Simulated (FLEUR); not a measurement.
**A series of single points on NbC**

System: NbC (Fm-3m, 2 atoms in the cell).
Method: Kohn-Sham DFT of a periodic cell, PBEsol, all-electron, no spin polarisation (FLEUR MaX-R8.1 (later development tree)).

The 7 runs differ only in the geometry, by an even scaling of the cell at fixed fractional positions. The structure derives from an entry of the Crystallography Open Database.

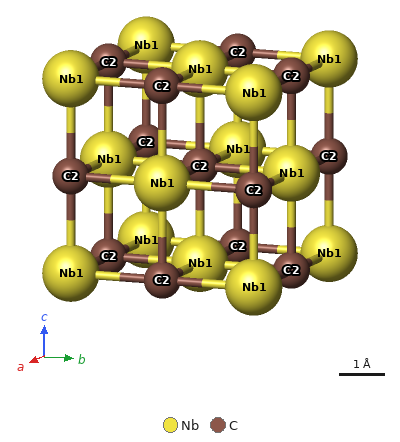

Figure 1. The structure of run 4 (ball-and-stick view of the cell 4 times as large as that of the calculation, set on its symmetry axes, seen slightly off an axis; atoms are numbered from 1 in the order of the input).

## Input of run 4
```
<?xml version="1.0" encoding="UTF-8" standalone="no"?>
<fleurInput fleurInputVersion="0.39">
   <comment>
      NbC                                                                                                 
   </comment>
   <calculationSetup>
      <cutoffs Kmax="4.83" Gmax="15.0" GmaxXC="15.0" numbands="0"/>
      <scfLoop itmax="60" minDistance="0.00001" maxIterBroyd="15" imix="Anderson" alpha="0.05" precondParam="0.0" spinf="2.0" sdNocoIR="T"/>
      <coreElectrons ctail="T" frcor="F" kcrel="0" coretail_lmax="0"/>
      <xcFunctional name="PBEs" relativisticCorrections="F"/>
      <magnetism jspins="1"/>
      <soc l_soc="F" theta="0.0" phi="0.0" spav="F"/>
      <expertModes spex="0" secvar="F"/>
      <geometryOptimization l_f="F" forcealpha="1.0" forcemix="BFGS" epsdisp="0.00001" epsforce="0.00001"/>
      <ldaU l_linMix="F" mixParam="0.05" spinf="1.0"/>
   </calculationSetup>
   <cell>
      <bzIntegration valenceElectrons="17.0" mode="hist" fermiSmearingEnergy="0.00183747">
         <kPointListSelection listName="default-1"/>
         <!-- k-points included here -->
         <xi:include xmlns:xi="http://www.w3.org/2001/XInclude" href="kpts.xml"> </xi:include>
      </bzIntegration>
      <!-- symmetry operations included here -->
      <xi:include xmlns:xi="http://www.w3.org/2001/XInclude" href="sym.xml"> </xi:include>
      <bulkLattice scale="1.0">
         <bravaisMatrix>
            <row-1>    0.0000000000000000     4.2226875117249296     4.2226875117249296</row-1>
            <row-2>    4.2226875117249296     0.0000000000000000     4.2226875117249296</row-2>
            <row-3>    4.2226875117249296     4.2226875117249296     0.0000000000000000</row-3>
         </bravaisMatrix>
      </bulkLattice>
   </cell>
   <atomSpecies>
      <species name="Niobium (Nb)" element="Nb" atomicNumber="41">
         <mtSphere radius="2.3" gridPoints="783" logIncrement="0.016"/>
         <atomicCutoffs lmax="9" lnonsphr="9"/>
         <electronConfig flipSpins="F">
            <coreConfig>(1s1/2) (2s1/2) (2p1/2) (2p3/2) (3s1/2) (3p1/2) (3p3/2) (3d3/2) (3d5/2)</coreConfig>
            <valenceConfig>(4s1/2) (4p1/2) (4p3/2) (5s1/2) (4d3/2) (4d5/2)</valenceConfig>
            <stateOccupation state="(5s1/2)" spinUp="0.500000" spinDown="0.500000"/>
            <stateOccupation state="(4d3/2)" spinUp="0.800000" spinDown="0.800000"/>
            <stateOccupation state="(4d5/2)" spinUp="1.200000" spinDown="1.200000"/>
         </electronConfig>
         <energyParameters s="5" p="5" d="4" f="4"/>
         <lo type="SCLO" l="0" n="4" eDeriv="0"/>
         <lo type="SCLO" l="1" n="4" eDeriv="0"/>
         <lo type="SCLO" l="1" n="4" eDeriv="1"/>
         <lo type="SCLO" l="2" n="4" eDeriv="2"/>
         <lo type="SCLO" l="3" n="4" eDeriv="2"/>
      </species>
      <species name="Carbon (C)" element="C" atomicNumber="6">
         <mtSphere radius="1.49" gridPoints="509" logIncrement="0.02"/>
         <atomicCutoffs lmax="8" lnonsphr="8"/>
         <electronConfig flipSpins="F">
            <coreConfig>(1s1/2)</coreConfig>
            <valenceConfig>(2s1/2) (2p1/2) (2p3/2)</valenceConfig>
            <stateOccupation state="(2p1/2)" spinUp="0.333333" spinDown="0.333333"/>
            <stateOccupation state="(2p3/2)" spinUp="0.666667" spinDown="0.666667"/>
         </electronConfig>
         <energyParameters s="2" p="2" d="3" f="4"/>
         <lo type="SCLO" l="0" n="2" eDeriv="2"/>
         <lo type="SCLO" l="1" n="2" eDeriv="2"/>
         <lo type="SCLO" l="2" n="3" eDeriv="2"/>
      </species>
   </atomSpecies>
   <atomGroups>
      <atomGroup species="Niobium (Nb)">
         <relPos label="                   1">.0000000000 .0000000000 .0000000000</relPos>
         <force calculate="T" relaxXYZ="TTT"/>
      </atomGroup>
      <atomGroup species="Carbon (C)">
         <relPos label="                   2">1.000/2.000 1.000/2.000 1.000/2.000</relPos>
         <force calculate="T" relaxXYZ="TTT"/>
      </atomGroup>
   </atomGroups>
   <output dos="F" band="F" slice="F">
      <checks vchk="F" cdinf="F"/>
      <bandDOS minEnergy="-.5*Htr" maxEnergy="0.5*Htr" sigma="0.015" storeEVData="T"/>
      <vacuumDOS vacdos="F" integ="F" star="F" nstars="0" locx1="0.0" locy1="0.0" locx2="0.0" locy2="0.0" nstm="0" tworkf="0.0"/>
      <unfoldingBand unfoldBand="F" supercellX="1" supercellY="1" supercellZ="1"/>
      <plotting iplot="0" polar="F">
         <plot TwoD="T" vec1="  1.0  0.0  0.0" vec2="  0.0  1.0  0.0" vec3="  0.0  0.0  1.0" zero="  0.0  0.0  0.0" file="plot"/>
      </plotting>
      <chargeDensitySlicing numkpt="0" minEigenval="0.0" maxEigenval="0.0" nnne="0" pallst="F"/>
      <specialOutput eonly="F"/>
      <moessbauerParams electricFieldGradient="T" isomerShift="T" coreHyperfine="T" valenceHyperfine="T"/>
      <magneticCircularDichroism mcd="F" energyLo="-10.0" energyUp="0.0"/>
   </output>
  <!-- We include the file relax.xml here to enable relaxations (see documentation) -->
  <xi:include xmlns:xi="http://www.w3.org/2001/XInclude" href="relax.xml"> <xi:fallback/> </xi:include>
</fleurInput>
```

Command:
```bash
inpgen -f crystal.txt -profile fastHighL; fleur_MPI
```

Lattice vectors (Å) and fractional positions of run 4:
```
   0.000000    2.234550    2.234550
   2.234550    0.000000    2.234550
   2.234550    2.234550    0.000000
Nb  0.000000  0.000000  0.000000
C   0.500000  0.500000  0.500000
```

Run 3 has the same physical settings and fractional positions; its lattice vectors (Å) are:
```
   0.000000    2.219553    2.219553
   2.219553    0.000000    2.219553
   2.219553    2.219553    0.000000
```

## Results, with one run withheld

| run | volume per atom (Å³) | free energy per atom, from the lowest run given (meV) |
| --- | --- | --- |
| 1 | 10.488 | 24.96 |
| 2 | 10.711 | 6.53 |
| 3 | 10.934 | ? |
| 4 | 11.158 | 0.00 |
| 5 | 11.381 | 9.90 |
| 6 | 11.604 | 27.34 |
| 7 | 11.827 | 51.69 |

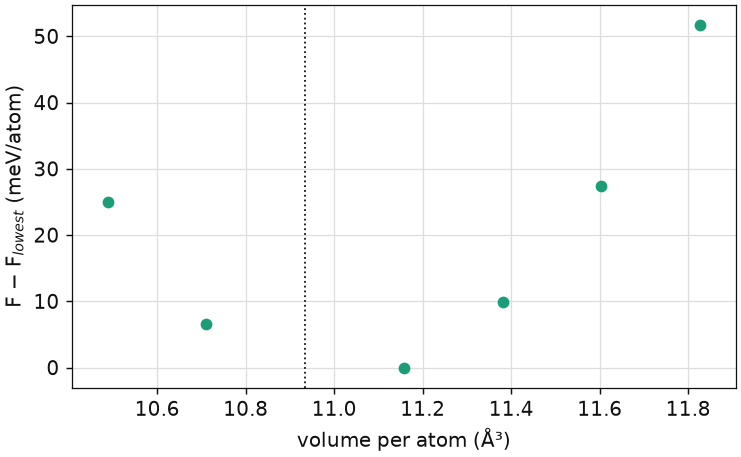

Figure 2. Free energy per atom of the runs given; the dotted line marks run 3.

What should run 3 give?

A cubic polynomial in V^(−2/3) (the Birch–Murnaghan form), fitted to the 6 runs given, misses them by at most 0.02 meV per atom. With x = V^(−2/3) − 0.20003 Å⁻², it reads F = 0.54629 − 2466.7 x + 6.0543e+05 x² + 3.4537e+05 x³ (meV per atom). At run 3 it gives −1.44 meV per atom, and the run itself gives −1.39. The fit has its minimum at 11.010 Å³ per atom, where V d²F/dV² gives 321 GPa: the bulk modulus at this level, since symmetry fixes the shape and the positions.

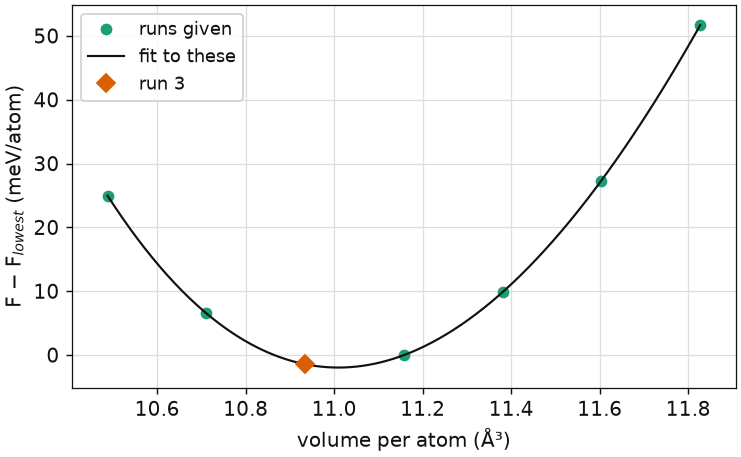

Figure 3. The fit and the withheld run.

## End of the output (run 3)
```
[...]

 Iteration:     8   Distance:       0.11792104 me/bohr^3
Nuclear radius smaller than smallest radial mesh point for atom type 2 -- skipping its core isomer shift
Nuclear radius smaller than smallest radial mesh point for atom type 2 -- skipping its isomer shift

 Iteration:     9   Distance:       0.03439817 me/bohr^3
Nuclear radius smaller than smallest radial mesh point for atom type 2 -- skipping its core isomer shift
Nuclear radius smaller than smallest radial mesh point for atom type 2 -- skipping its isomer shift

 Iteration:    10   Distance:       0.01974384 me/bohr^3
Nuclear radius smaller than smallest radial mesh point for atom type 2 -- skipping its core isomer shift
Nuclear radius smaller than smallest radial mesh point for atom type 2 -- skipping its isomer shift

 Iteration:    11   Distance:       0.00862113 me/bohr^3
Nuclear radius smaller than smallest radial mesh point for atom type 2 -- skipping its core isomer shift
Nuclear radius smaller than smallest radial mesh point for atom type 2 -- skipping its isomer shift

 Iteration:    12   Distance:       0.00022343 me/bohr^3
Nuclear radius smaller than smallest radial mesh point for atom type 2 -- skipping its core isomer shift
Nuclear radius smaller than smallest radial mesh point for atom type 2 -- skipping its isomer shift

 Iteration:    13   Distance:       0.00018122 me/bohr^3
Nuclear radius smaller than smallest radial mesh point for atom type 2 -- skipping its core isomer shift
Nuclear radius smaller than smallest radial mesh point for atom type 2 -- skipping its isomer shift

 Iteration:    14   Distance:       0.00001000 me/bohr^3
Nuclear radius smaller than smallest radial mesh point for atom type 2 -- skipping its core isomer shift
Nuclear radius smaller than smallest radial mesh point for atom type 2 -- skipping its isomer shift

 Iteration:    15   Distance:       0.00000885 me/bohr^3

 ********************************************************************
 Run finished successfully
 Stop message:
   all done
 ********************************************************************
```

Wall-clock times with 2 atoms in the input: PBEsol equation of state (6 runs), 28 to 40 s each; PBEsol single point, 37 s. They ran on one thread of Arm Neoverse V1. This isn't a like-for-like benchmark. The hosts were shared with other jobs.
